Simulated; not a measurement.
**MoSi2: 5 runs along one coordinate**

System: MoSi2 (Cm, 3 atoms in the cell).
Method: DFT PBEsol, scalar-relativistic, plane waves, PAW, PAW set soft_1, no spin polarisation.

The 5 runs differ only in the geometry, by a shift of atoms along one path in a fixed cell. The shift s is measured from run 3: Si2 moves along the Cartesian direction (1.00, 0.00, 0.00), and Si1 and Mo3 with it in fixed proportion. The structure derives from an entry of the Crystallography Open Database.

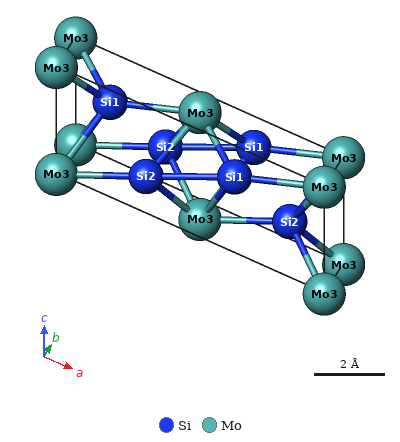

Figure 1. The structure of run 3 (ball-and-stick view of the cell 2 times as large as that of the calculation, set on its symmetry axes, seen slightly off an axis; atoms are numbered from 1 in the order of the input). An atom can appear more than once, as a periodic image.

### Input of run 3
```yaml
crystal:
  lattice:
    - [-1.5951226549, 1.5951226549, 3.9109090651]
    - [1.5951226549, -1.5951226549, 3.9109090651]
    - [1.5951226549, 1.5951226549, -3.9109090651]
  atoms:
    - { symbol: Si, position: [0.3350567058, 0.2930536662, -0.0420030396] }
    - { symbol: Si, position: [0.6649432942, 0.6586741838, -0.0062691104] }
    - { symbol: Mo, position: [0.0, 0.0141294771, 0.0141294771] }
basis:
  ecutwfc: 420
kpoints:
  mp_grid: { grid: [18, 18, 18] }
hamiltonian:
  xc: pbesol
  pseudopotentials: { kind: paw, paw: { folder: soft_1 } }
scf:
  occupations: { method: gaussian, width: 0.15 }
output:
  forces: true
  stress: true
  eigenvalues: true
```

Command:
```bash
dft run input.yaml --threads 2 --pin off --max-ram 4096MiB --backend cpu --events-out ev --progress --plain --runs-dir out
```

Lattice vectors (Å) and fractional positions of run 3:
```
  -1.595123    1.595123    3.910909
   1.595123   -1.595123    3.910909
   1.595123    1.595123   -3.910909
Si  0.335057  0.293054 -0.042003
Si  0.664943  0.658674 -0.006269
Mo -0.000000  0.014129  0.014129
```

Run 4 differs from it as follows:
```diff
-    - { symbol: Si, position: [0.3350567058, 0.2930536662, -0.0420030396] }
-    - { symbol: Si, position: [0.6649432942, 0.6586741838, -0.0062691104] }
-    - { symbol: Mo, position: [0.0, 0.0141294771, 0.0141294771] }
+    - { symbol: Si, position: [0.3350567058, 0.3051217037, -0.0299350021] }
+    - { symbol: Si, position: [0.6649432942, 0.6707422213, 0.0057989271] }
+    - { symbol: Mo, position: [0.0, 0.0070647386, 0.0070647386] }
```

### Results, with one run withheld

```csv
run,shift s of Si2 (Å),"free energy per atom, from the lowest run given (meV)",pressure (GPa),force along the path (eV/Å)
1,−0.0770,100.24,4.70,3.914
2,−0.0385,56.31,2.86,2.932
3,0.0000,24.99,1.52,1.950
4,0.0385,?,?,?
5,0.0770,0.00,0.44,0.000
```

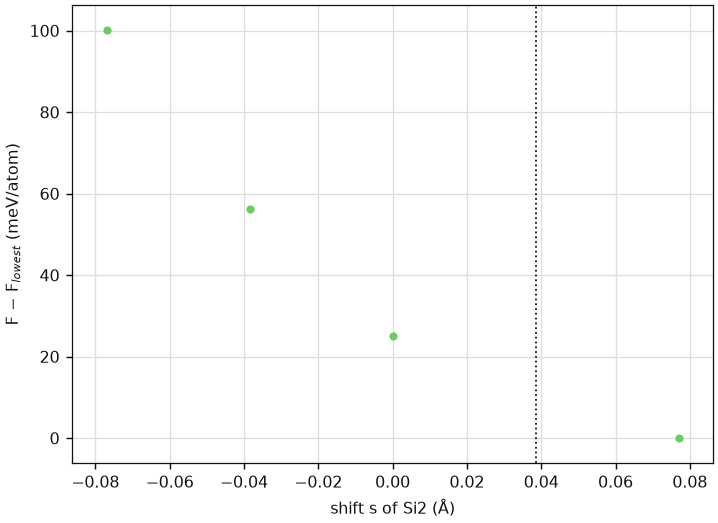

Figure 2. Free energy per atom of the runs given; the dotted line marks run 4.

What should run 4 give?

A quadratic polynomial in the coordinate, fitted to the 4 runs given, misses them by at most 0.01 meV per atom. With x = s + 0.0096, it reads F = 31.619 − 732.27 x + 4239.9 x² (meV per atom). At run 4 it gives 6.21 meV per atom, and the run itself gives 6.24. The slope of the fit gives a force −dF/ds of 0.973 eV/Å along the path (summed over the atoms that move), and the printed forces give 0.973 eV/Å. The fit has its minimum at s = 0.0768 Å.

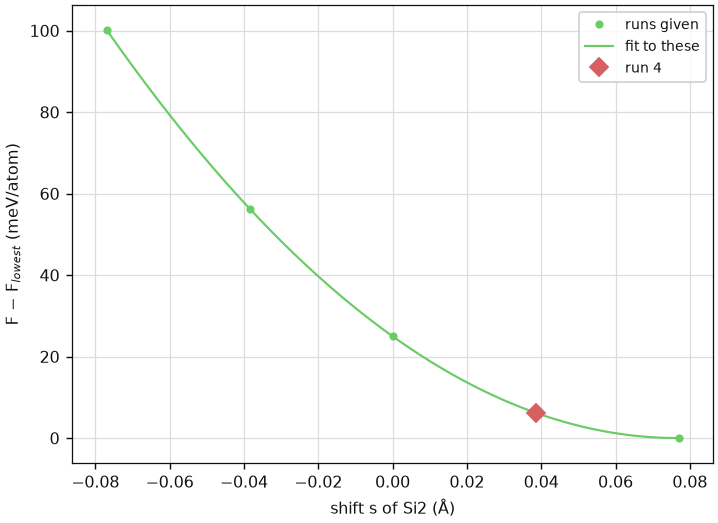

Figure 3. The fit and the withheld run.

### Output, shortened to warnings, some set-up lines, iterations and results (run 4)
```
Warning: [file] the record states the generating functional pbe (its physics header spells it `PBE`), which answers neither for hamiltonian.xc's functional nor for the pbesol family's — results may be inconsistent (PPs are generated against a specific XC)
Warning: [file] the record states the generating functional pbe (its physics header spells it `PBE`), which answers neither for hamiltonian.xc's functional nor for the pbesol family's — results may be inconsistent (PPs are generated against a specific XC)
Basis set: ecut = 420 eV, 769 PW (Γ), FFT grids on a1+a3, a2+a3, a3, exchange–correlation on 48×48×64 points (8 copies of the dense FFT grid, shifted against one another)
Symmetry: 2 space group operations
k-points: 1550 of 5832 (time reversal used)
Initial density: superposition of atomic densities (chi_scale 0.1, normalization cell, long waves kept (reshape's long-wave potential 0.00 eV rms))
[...]
SCF iter   1: F=—  HF=-6143.513167 eV  |F-HF|=—  |Δ(HF+E_count)|=         —  Δρ=9.36e-2  dr2=5.19e0  ethr=3.10e-3  ⟨swp⟩=5.5  Hψ=135601  notcnv=0
SCF iter   2: F=—  HF=-6142.322129 eV  |F-HF|=—  |Δ(HF+E_count)|=    1.19e0  Δρ=3.17e-2  dr2=2.98e-1  ethr=3.10e-3  ⟨swp⟩=2.4  Hψ=58129  notcnv=0  defer=6
SCF iter   3: F=—  HF=-6142.261967 eV  |F-HF|=—  |Δ(HF+E_count)|=   6.02e-2  Δρ=1.48e-2  dr2=6.62e-2  ethr=1.35e-3  ⟨swp⟩=2.2  Hψ=34426  notcnv=0  defer=6
SCF iter   4: F=—  HF=-6142.246318 eV  |F-HF|=—  |Δ(HF+E_count)|=   1.56e-2  Δρ=2.56e-3  dr2=2.82e-3  ethr=3.01e-4  ⟨swp⟩=2.5  Hψ=35700  notcnv=0  defer=6
SCF iter   5: F=—  HF=-6142.245524 eV  |F-HF|=—  |Δ(HF+E_count)|=   7.94e-4  Δρ=3.31e-4  dr2=7.74e-5  ethr=1.28e-5  ⟨swp⟩=2.8  Hψ=37851  notcnv=0  defer=6
SCF iter   6: F=—  HF=-6142.245505 eV  |F-HF|=—  |Δ(HF+E_count)|=   1.85e-5  Δρ=3.08e-5  dr2=5.21e-7  ethr=3.52e-7  ⟨swp⟩=2.3  Hψ=30468  notcnv=0  defer=6
SCF iter   7: F=-6142.245505 eV  HF=-6142.245505 eV  |F-HF|=5.25e-9  |Δ(HF+E_count)|=   1.46e-7  Δρ=4.95e-6  dr2=1.02e-8  ethr=4.55e-10  ⟨swp⟩=6.0  Hψ=112683  notcnv=0
SCF 1 converged in 7 iterations: F = -6142.245505 eV  dr2 = 1.02e-8
SCF converged after 7 iterations
Free energy (F): -6142.245505 eV
Harris-Foulkes:  -6142.245505 eV  (|F-HF|=5.25e-9)
Internal energy: -6142.242766 eV  (E = F + TS)
E sigma→0 (E₀):  -6142.244136 eV
Entropy (-TS):   -0.002739 eV (-0.913 meV/atom)
Fermi energy:    16.062985 eV
--- Per-component energies (eV) ---
  E_band       = -44.610812
  E_kinetic    = 513.270267
  E_local      = -1125.933558  (includes V_loc(G=0)·N_el)
  E_nonlocal   = 194.875836
  E_hartree    = 429.460978
  E_xc         = -292.003151
  E_vxc        = -321.409729  (∫ρ·V_xc dr)
  E_paw        = -4150.017964  (= ΣΔE_a)
  E_vpaw       = -164.334110  (= ΣTr[D̂ρ^β])
  E_aug_tail   = 0.000117  (compensation charges beyond the density's cutoff)
  E_ewald      = -1712.167711
  E_core_change = 0.272421  (= ΣΔE_core)
  E_smearing   = -0.002739  (= −TS)
  E_closure    = -0.000000  (closes the sum)
  Σ components = -6142.245505   (vs F -6142.245505, Δ=0.00e0)
--- Forces (eV/Å), atoms counted from 1 ---
  atom   1  Si     0.95992950     0.00000000    -0.04794772
  atom   2  Si    -0.34633679     0.00000000    -0.06547223
  atom   3  Mo    -0.61359327     0.00000000     0.11342086
  max |Σ_I F_I| component: 9.04e-7 eV/Å
--- Stress (GPa, compression-positive) ---
        0.457493       0.000000      -0.726358
        0.000000       1.135026       0.000000
       -0.726358       0.000000       0.548765
  P = ⅓ Tr σ = 0.7138 GPa (7.138 kbar)
```

Warnings of the run: the PAW datasets were made with another functional.

Cost: 5 timed runs behind this (PBEsol single point; inputs of 3 atoms) needed 27 to 47 s of wall time each (median 46 s), on 2 threads of Arm Neoverse V1. The hosts were shared, so the times are rough. The program was a development build.
